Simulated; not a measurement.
**Geometry relaxation of Ta (part 1 of 3)**

The run: geometry relaxation of Ta (slab, 16 atoms in the cell). Method and program: DFT PBE+D3(BJ), scalar-relativistic, plane waves, PAW, no spin polarisation.

The structure derives from an entry of the Crystallography Open Database. The input holds or restrains some coordinates. It belongs to a series of runs on one base structure; here: clean slab, lower planes held. Figures and captions count atoms from 1; the log counts them from 0 in places.

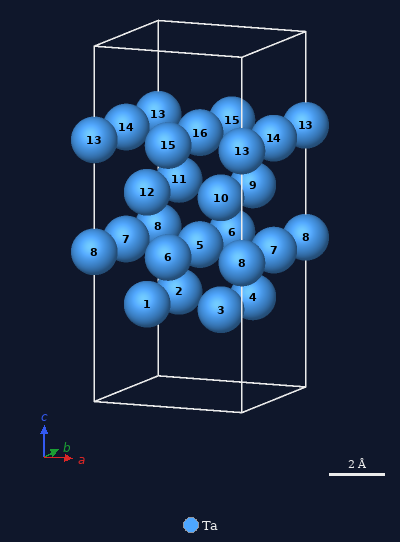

*The input geometry (spheres-only view of the cell of the calculation, with the vacuum cut short, seen slightly off an axis; atoms are numbered from 1 in the order of the input). An atom can appear more than once, as a periodic image.*

Input file:
```yaml
crystal:
  lattice:
    - [5.9136804077, 0.0, 0.0]
    - [0.0, 5.9136804077, 0.0]
    - [0.0, 0.0, 22.272405277]
  atoms:
    - { symbol: Ta, position: [0.25, 0.25, 0.3591888662] }
    - { symbol: Ta, position: [0.25, 0.75, 0.3591888662] }
    - { symbol: Ta, position: [0.75, 0.25, 0.3591888662] }
    - { symbol: Ta, position: [0.75, 0.75, 0.3591888662] }
    - { symbol: Ta, position: [0.5, 0.5, 0.4530629554] }
    - { symbol: Ta, position: [0.5, 0.0, 0.4530629554] }
    - { symbol: Ta, position: [0.0, 0.5, 0.4530629554] }
    - { symbol: Ta, position: [0.0, 0.0, 0.4530629554] }
    - { symbol: Ta, position: [0.75, 0.75, 0.5469370446] }
    - { symbol: Ta, position: [0.75, 0.25, 0.5469370446] }
    - { symbol: Ta, position: [0.25, 0.75, 0.5469370446] }
    - { symbol: Ta, position: [0.25, 0.25, 0.5469370446] }
    - { symbol: Ta, position: [0.0, 0.0, 0.6408111338] }
    - { symbol: Ta, position: [0.0, 0.5, 0.6408111338] }
    - { symbol: Ta, position: [0.5, 0.0, 0.6408111338] }
    - { symbol: Ta, position: [0.5, 0.5, 0.6408111338] }
basis:
  ecutwfc: 420
kpoints:
  mp_grid: { grid: [3, 3, 1] }
hamiltonian:
  xc: pbe
  dispersion: d3bj
scf:
  occupations: { method: gaussian, width: 0.1 }
output:
  forces: true
  eigenvalues: true
  write_density: true
  write_potential: true
  elf: true
  volumetric_format: npy
relax:
  adjacent_minimum: "off"
  f_tol: 0.03
  max_steps: 70
  constraints: [{ sites: [0, 1, 2, 3, 4, 5, 6, 7] }]
efield:
  axis: 3
  dipole_correction: true
  ramp_width: 0.04
```

Launch command:
```bash
dft run input.yaml --threads 4 --pin off --max-ram 12288MiB --backend cpu --events-out ev --progress --plain --runs-dir out
```

Log:
```
Engine: dft, x86_64-unknown-linux-gnu
Pseudopotentials: kind: paw
Pseudopotential: Ta, paw, valence charge 13, recommended cutoff 420 eV (normal), Ta.paw
Functional definition: PBE
  parameter kappa = 0.804
  parameter beta = 0.06672455060314922
  exchange = pbe_x(kappa = kappa, mu = beta*pi^2/3)
  correlation = pbe_c(beta = beta)
Crystal: 16 atoms, lattice volume = 778.902 Å³
Basis set: ecut = 420 eV, 15183 PW (Γ), exchange–correlation on 80×80×300 points (8 copies of the dense FFT grid, shifted against one another)
Bands: 125, of which v1, the nominal top of the filled ones, is band 104 counted from 1 (103 counted from 0)
Symmetry: 32 space group operations
k-points: 3 of 9
Non-local potential: Ta, projectors of the file, l = 0: 3, l = 1: 2, l = 2: 2, l = 3: 1
PAW form: soft (Blöchl's): semilocal exchange-correlation on the pseudo side does not see the compensation charge
PAW one-centre angular grid: Ta, 590 points (default); XC on 64 Gauss nodes
Initial density: superposition of atomic densities (neutral atoms: chi_scale 0, normalization atom), corrected by the library's trained network
Initial wavefunctions: pseudopotential atomic-orbital guess
Functional: x = pbe(κ = 0.804, μ = 0.2195149727645171), c = pbe(β = 0.06672455060314922)
SCF iter   1: F=—  HF=-158909.061922 eV  |F-HF|=—  |Δ(HF+E_count)|=         —  Δρ=5.73e-3  dr2=2.11e0  ethr=1.77e-3  p=0.000 e·Å  D=1.11e-13 V/Å  ΔV_dip=-0.00 eV  dr2_dipole=2.13e-8  V_vac-E_F(+/−)=4.11/4.11 eV  ⟨swp⟩=10.7  Hψ=1784  notcnv=0
efield: sawtooth ramp at fractional position 0.9800 (placed from the atoms, in the widest stretch of the axis that holds none; the zero of the levels goes with the place), width 0.0400; the density the first Hamiltonian is built on has a dipole p = 0.000 e·Å; the dipole correction subtracts the counter field D = 1.11e-13 V/Å, which shifts the + side's vacuum level by -0.00 eV against the − side's; the planar-averaged density in the ramp window peaks in size at 4.2e-5 e/Å³
preconditioner: auto → LDOS  [metal: Δε(μ)=0.038 eV  Ē_g=3.299 eV  σ=0.100 eV  W_gap=0.21  n_scr=122 (ndim 8)  ℏωp=11.9 eV  f_vac=0.527  D(μ)=21.30/eV (n_scr^D=130)  β→1.0]
SCF iter   2: F=—  HF=-158908.993589 eV  |F-HF|=—  |Δ(HF+E_count)|=   6.83e-2  Δρ=1.89e-3  dr2=1.29e-1  ethr=1.01e-3  p=0.000 e·Å  D=2.91e-5 V/Å  ΔV_dip=-0.00 eV  dr2_dipole=1.14e-10  V_vac-E_F(+/−)=4.61/4.61 eV  ⟨swp⟩=2.3  Hψ=489  notcnv=0  defer=14
SCF iter   3: F=—  HF=-158908.992275 eV  |F-HF|=—  |Δ(HF+E_count)|=   1.31e-3  Δρ=5.95e-4  dr2=1.07e-2  ethr=6.20e-5  p=0.000 e·Å  D=1.28e-5 V/Å  ΔV_dip=-0.00 eV  dr2_dipole=7.18e-10  V_vac-E_F(+/−)=4.53/4.53 eV  ⟨swp⟩=2.0  Hψ=477  notcnv=0  defer=14
SCF iter   4: F=—  HF=-158908.992237 eV  |F-HF|=—  |Δ(HF+E_count)|=   3.75e-5  Δρ=1.86e-4  dr2=2.69e-4  ethr=5.15e-6  p=0.000 e·Å  D=2.63e-6 V/Å  ΔV_dip=-0.00 eV  dr2_dipole=9.12e-10  V_vac-E_F(+/−)=4.55/4.55 eV  ⟨swp⟩=2.0  Hψ=496  notcnv=0  defer=7
SCF iter   5: F=—  HF=-158908.992303 eV  |F-HF|=—  |Δ(HF+E_count)|=   6.55e-5  Δρ=6.45e-5  dr2=3.97e-5  ethr=1.29e-7  p=0.000 e·Å  D=3.11e-7 V/Å  ΔV_dip=-0.00 eV  dr2_dipole=6.99e-11  V_vac-E_F(+/−)=4.55/4.55 eV  ⟨swp⟩=3.0  Hψ=683  notcnv=0  defer=7
SCF iter   6: F=-158908.992321 eV  HF=-158908.992318 eV  |F-HF|=3.22e-6  |Δ(HF+E_count)|=   1.50e-5  Δρ=2.08e-5  dr2=2.25e-6  ethr=1.08e-8  p=-0.000 e·Å  D=-8.53e-8 V/Å  ΔV_dip=0.00 eV  dr2_dipole=3.40e-11  V_vac-E_F(+/−)=4.55/4.55 eV  ⟨swp⟩=26.7  Hψ=4359  notcnv=0
SCF 1 converged in 6 iterations: F = -158908.992321 eV  dr2 = 2.25e-6
  greatest PAW one-centre occupation: 0.999 electrons in one spin orbital (limit 2), on the Ta atom at site 3 (counted from 0), in its partial waves of l = 0
relax step   1: F+E_penalty+E_count = -158908.99232095 eV  Δ(F+E_penalty+E_count) = +0.000e0 eV  max|allowed force component| = 1.148e0 eV/Å  Δτ_max = 0.0000 Å  (6 SCF iters, dr2 threshold 2.25e-5 eV, accepted)
Initial density: handed on by an earlier stage of this run
Initial wavefunctions: those handed on with the density
iter 1 solved again at ethr=2.85e-3 eV; its pass at ethr=3.10e-3 eV (dr2=5.92e0 eV) is discarded
SCF iter   1: F=—  HF=-158909.140363 eV  |F-HF|=—  |Δ(HF+E_count)|=         —  Δρ=8.89e-3  dr2=5.86e0  ethr=2.85e-3  p=-0.000 e·Å  D=-5.66e-7 V/Å  ΔV_dip=0.00 eV  dr2_dipole=1.04e0  V_vac-E_F(+/−)=4.61/4.61 eV  ⟨swp⟩=1.0  Hψ=1357  notcnv=0  defer=6
efield: sawtooth ramp at fractional position 0.9800 (handed on by an earlier solve), width 0.0400; the density the first Hamiltonian is built on has a dipole p = -0.000 e·Å; the dipole correction subtracts the counter field D = -5.66e-7 V/Å, which shifts the + side's vacuum level by +0.00 eV against the − side's; the planar-averaged density in the ramp window peaks in size at 8.1e-6 e/Å³
preconditioner: auto → LDOS  [insulator: Δε(μ)=0.219 eV  Ē_g=3.327 eV  σ=0.100 eV  W_gap=0.78  n_scr=122 (ndim 8)  ℏωp=11.9 eV  f_vac=0.527  D(μ)=10.86/eV (n_scr^D=58)  ε∞_Penn≈13.8  β→1.0]
SCF iter   2: F=—  HF=-158909.061589 eV  |F-HF|=—  |Δ(HF+E_count)|=   7.88e-2  Δρ=6.59e-3  dr2=2.75e0  ethr=2.82e-3  p=0.116 e·Å  D=2.69e-2 V/Å  ΔV_dip=-0.60 eV  dr2_dipole=6.71e-2  V_vac-E_F(+/−)=4.16/4.76 eV  ⟨swp⟩=3.0  Hψ=535  notcnv=0  defer=6
SCF iter   3: F=—  HF=-158908.880266 eV  |F-HF|=—  |Δ(HF+E_count)|=   1.81e-1  Δρ=1.65e-3  dr2=1.87e-1  ethr=1.32e-3  p=0.001 e·Å  D=2.90e-4 V/Å  ΔV_dip=-0.01 eV  dr2_dipole=8.74e-2  V_vac-E_F(+/−)=4.47/4.48 eV  ⟨swp⟩=3.0  Hψ=564  notcnv=0  defer=15
SCF iter   4: F=—  HF=-158908.865586 eV  |F-HF|=—  |Δ(HF+E_count)|=   1.47e-2  Δρ=7.42e-4  dr2=1.81e-2  ethr=8.98e-5  p=0.050 e·Å  D=1.17e-2 V/Å  ΔV_dip=-0.26 eV  dr2_dipole=6.54e-3  V_vac-E_F(+/−)=4.33/4.59 eV  ⟨swp⟩=2.7  Hψ=504  notcnv=0  defer=16
SCF iter   5: F=—  HF=-158908.864703 eV  |F-HF|=—  |Δ(HF+E_count)|=   8.83e-4  Δρ=2.57e-4  dr2=3.30e-3  ethr=8.70e-6  p=0.036 e·Å  D=8.28e-3 V/Å  ΔV_dip=-0.18 eV  dr2_dipole=9.06e-8  V_vac-E_F(+/−)=4.41/4.59 eV  ⟨swp⟩=3.0  Hψ=559  notcnv=0  defer=16
SCF iter   6: F=—  HF=-158908.864619 eV  |F-HF|=—  |Δ(HF+E_count)|=   8.33e-5  Δρ=9.70e-5  dr2=2.77e-4  ethr=1.59e-6  p=0.033 e·Å  D=7.76e-3 V/Å  ΔV_dip=-0.17 eV  dr2_dipole=1.78e-4  V_vac-E_F(+/−)=4.40/4.57 eV  ⟨swp⟩=2.0  Hψ=477  notcnv=0  defer=16
SCF iter   7: F=-158908.864643 eV  HF=-158908.864645 eV  |F-HF|=2.19e-6  |Δ(HF+E_count)|=   2.56e-5  Δρ=4.43e-5  dr2=2.34e-5  ethr=3.96e-8  p=0.035 e·Å  D=8.08e-3 V/Å  ΔV_dip=-0.18 eV  dr2_dipole=7.28e-6  V_vac-E_F(+/−)=4.40/4.58 eV  ⟨swp⟩=27.3  Hψ=4181  notcnv=0
SCF 2 converged in 7 iterations: F = -158908.864643 eV  dr2 = 2.34e-5
  greatest PAW one-centre occupation: 0.999 electrons in one spin orbital (limit 2), on the Ta atom at site 15 (counted from 0), in its partial waves of l = 0
relax step   2: F+E_penalty+E_count = -158908.86464288 eV  Δ(F+E_penalty+E_count) = +1.277e-1 eV  max|allowed force component| = 1.737e0 eV/Å  Δτ_max = 0.1947 Å  (7 SCF iters, dr2 threshold 8.23e-5 eV, rejected (line search))
iter 1 solved again at ethr=7.36e-4 eV; its pass at ethr=3.10e-3 eV (dr2=1.53e0 eV) is discarded
SCF iter   1: F=—  HF=-158909.350339 eV  |F-HF|=—  |Δ(HF+E_count)|=         —  Δρ=4.98e-3  dr2=1.50e0  ethr=7.36e-4  p=0.035 e·Å  D=8.08e-3 V/Å  ΔV_dip=-0.18 eV  dr2_dipole=1.51e-1  V_vac-E_F(+/−)=4.40/4.58 eV  ⟨swp⟩=1.7  Hψ=1164  notcnv=0  defer=15
efield: sawtooth ramp at fractional position 0.9800 (handed on by an earlier solve), width 0.0400; the density the first Hamiltonian is built on has a dipole p = 0.035 e·Å; the dipole correction subtracts the counter field D = 8.08e-3 V/Å, which shifts the + side's vacuum level by -0.18 eV against the − side's; the planar-averaged density in the ramp window peaks in size at 8.1e-6 e/Å³
preconditioner: auto → LDOS  [insulator: Δε(μ)=0.122 eV  Ē_g=3.314 eV  σ=0.100 eV  W_gap=0.59  n_scr=122 (ndim 8)  ℏωp=11.9 eV  f_vac=0.524  D(μ)=15.75/eV (n_scr^D=92)  ε∞_Penn≈13.9  β→1.0]
SCF iter   2: F=—  HF=-158909.285978 eV  |F-HF|=—  |Δ(HF+E_count)|=   6.44e-2  Δρ=3.01e-3  dr2=5.23e-1  ethr=7.22e-4  p=-0.027 e·Å  D=-6.21e-3 V/Å  ΔV_dip=0.14 eV  dr2_dipole=4.28e-3  V_vac-E_F(+/−)=4.71/4.57 eV  ⟨swp⟩=3.0  Hψ=573  notcnv=0  defer=15
SCF iter   3: F=—  HF=-158909.244982 eV  |F-HF|=—  |Δ(HF+E_count)|=   4.10e-2  Δρ=8.56e-4  dr2=3.25e-2  ethr=2.51e-4  p=0.016 e·Å  D=3.69e-3 V/Å  ΔV_dip=-0.08 eV  dr2_dipole=4.74e-6  V_vac-E_F(+/−)=4.49/4.57 eV  ⟨swp⟩=2.7  Hψ=564  notcnv=0  defer=15
SCF iter   4: F=—  HF=-158909.240506 eV  |F-HF|=—  |Δ(HF+E_count)|=   4.48e-3  Δρ=2.15e-4  dr2=6.98e-4  ethr=1.56e-5  p=0.010 e·Å  D=2.43e-3 V/Å  ΔV_dip=-0.05 eV  dr2_dipole=3.94e-5  V_vac-E_F(+/−)=4.53/4.58 eV  ⟨swp⟩=2.7  Hψ=547  notcnv=0  defer=15
SCF iter   5: F=—  HF=-158909.240568 eV  |F-HF|=—  |Δ(HF+E_count)|=   6.22e-5  Δρ=7.26e-5  dr2=8.95e-5  ethr=3.36e-7  p=0.010 e·Å  D=2.30e-3 V/Å  ΔV_dip=-0.05 eV  dr2_dipole=6.57e-10  V_vac-E_F(+/−)=4.53/4.58 eV  ⟨swp⟩=3.0  Hψ=576  notcnv=0  defer=15
SCF iter   6: F=—  HF=-158909.240202 eV  |F-HF|=—  |Δ(HF+E_count)|=   3.66e-4  Δρ=2.63e-5  dr2=1.41e-5  ethr=4.30e-8  p=0.011 e·Å  D=2.51e-3 V/Å  ΔV_dip=-0.06 eV  dr2_dipole=4.51e-6  V_vac-E_F(+/−)=4.53/4.58 eV  ⟨swp⟩=2.7  Hψ=535  notcnv=0  defer=15
SCF iter   7: F=—  HF=-158909.240205 eV  |F-HF|=—  |Δ(HF+E_count)|=   3.00e-6  Δρ=7.77e-6  dr2=5.33e-7  ethr=6.80e-9  p=0.011 e·Å  D=2.48e-3 V/Å  ΔV_dip=-0.06 eV  dr2_dipole=6.88e-10  V_vac-E_F(+/−)=4.53/4.58 eV  ⟨swp⟩=2.3  Hψ=519  notcnv=0  defer=15
SCF iter   8: F=-158909.240206 eV  HF=-158909.240206 eV  |F-HF|=6.63e-8  |Δ(HF+E_count)|=   4.34e-7  Δρ=2.37e-6  dr2=4.57e-8  ethr=4.81e-11  p=0.011 e·Å  D=2.49e-3 V/Å  ΔV_dip=-0.06 eV  dr2_dipole=2.14e-9  V_vac-E_F(+/−)=4.53/4.58 eV  ⟨swp⟩=23.3  Hψ=3408  notcnv=0
SCF 3 converged in 8 iterations: F = -158909.240206 eV  dr2 = 4.57e-8
relax step   3: F+E_penalty+E_count = -158909.24020557 eV  Δ(F+E_penalty+E_count) = -2.479e-1 eV  max|allowed force component| = 3.144e-1 eV/Å  Δτ_max = 0.0954 Å  (8 SCF iters, accepted)
iter 1 solved again at ethr=5.63e-4 eV; its pass at ethr=3.10e-3 eV (dr2=1.17e0 eV) is discarded
SCF iter   1: F=—  HF=-158909.303933 eV  |F-HF|=—  |Δ(HF+E_count)|=         —  Δρ=3.93e-3  dr2=1.20e0  ethr=5.63e-4  p=0.011 e·Å  D=2.49e-3 V/Å  ΔV_dip=-0.06 eV  dr2_dipole=2.56e-1  V_vac-E_F(+/−)=4.53/4.59 eV  ⟨swp⟩=1.0  Hψ=1085  notcnv=0  defer=18
efield: sawtooth ramp at fractional position 0.9800 (handed on by an earlier solve), width 0.0400; the density the first Hamiltonian is built on has a dipole p = 0.011 e·Å; the dipole correction subtracts the counter field D = 2.49e-3 V/Å, which shifts the + side's vacuum level by -0.06 eV against the − side's; the planar-averaged density in the ramp window peaks in size at 2.7e-6 e/Å³
preconditioner: auto → LDOS  [insulator: Δε(μ)=0.135 eV  Ē_g=3.298 eV  σ=0.100 eV  W_gap=0.53  n_scr=122 (ndim 8)  ℏωp=11.9 eV  f_vac=0.520  D(μ)=10.95/eV (n_scr^D=58)  ε∞_Penn≈14.0  β→1.0]
SCF iter   2: F=—  HF=-158909.278852 eV  |F-HF|=—  |Δ(HF+E_count)|=   2.51e-2  Δρ=1.96e-3  dr2=4.25e-1  ethr=5.63e-4  p=0.006 e·Å  D=1.46e-3 V/Å  ΔV_dip=-0.03 eV  dr2_dipole=1.27e-2  V_vac-E_F(+/−)=4.62/4.66 eV  ⟨swp⟩=2.3  Hψ=470  notcnv=0  defer=18
SCF iter   3: F=—  HF=-158909.262091 eV  |F-HF|=—  |Δ(HF+E_count)|=   1.68e-2  Δρ=5.49e-4  dr2=3.49e-2  ethr=2.04e-4  p=0.013 e·Å  D=3.00e-3 V/Å  ΔV_dip=-0.07 eV  dr2_dipole=4.86e-4  V_vac-E_F(+/−)=4.49/4.55 eV  ⟨swp⟩=2.3  Hψ=457  notcnv=0  defer=18
SCF iter   4: F=—  HF=-158909.260354 eV  |F-HF|=—  |Δ(HF+E_count)|=   1.74e-3  Δρ=1.31e-4  dr2=9.11e-4  ethr=1.68e-5  p=0.014 e·Å  D=3.21e-3 V/Å  ΔV_dip=-0.07 eV  dr2_dipole=3.31e-4  V_vac-E_F(+/−)=4.52/4.59 eV  ⟨swp⟩=2.3  Hψ=497  notcnv=0  defer=18
SCF iter   5: F=—  HF=-158909.259952 eV  |F-HF|=—  |Δ(HF+E_count)|=   4.02e-4  Δρ=4.85e-5  dr2=7.25e-5  ethr=4.38e-7  p=0.012 e·Å  D=2.84e-3 V/Å  ΔV_dip=-0.06 eV  dr2_dipole=2.76e-6  V_vac-E_F(+/−)=4.52/4.59 eV  ⟨swp⟩=3.0  Hψ=527  notcnv=0  defer=18
SCF iter   6: F=—  HF=-158909.259958 eV  |F-HF|=—  |Δ(HF+E_count)|=   6.41e-6  Δρ=1.56e-5  dr2=6.27e-6  ethr=3.49e-8  p=0.012 e·Å  D=2.88e-3 V/Å  ΔV_dip=-0.06 eV  dr2_dipole=1.11e-6  V_vac-E_F(+/−)=4.52/4.59 eV  ⟨swp⟩=2.3  Hψ=499  notcnv=0  defer=18
SCF iter   7: F=-158909.259961 eV  HF=-158909.259961 eV  |F-HF|=1.86e-7  |Δ(HF+E_count)|=   2.46e-6  Δρ=4.70e-6  dr2=3.81e-7  ethr=2.97e-9  p=0.012 e·Å  D=2.85e-3 V/Å  ΔV_dip=-0.06 eV  dr2_dipole=1.71e-8  V_vac-E_F(+/−)=4.52/4.59 eV  ⟨swp⟩=24.3  Hψ=3650  notcnv=0
SCF 4 converged in 7 iterations: F = -158909.259961 eV  dr2 = 3.81e-7
```

Cost: a run of the PBE+D3(BJ) relaxation behind this (16 atoms in its input) took 54 s on 4 threads of Arm Neoverse V1, with a peak memory of 1.4 GiB. The host was shared with other jobs. The program was a development build.
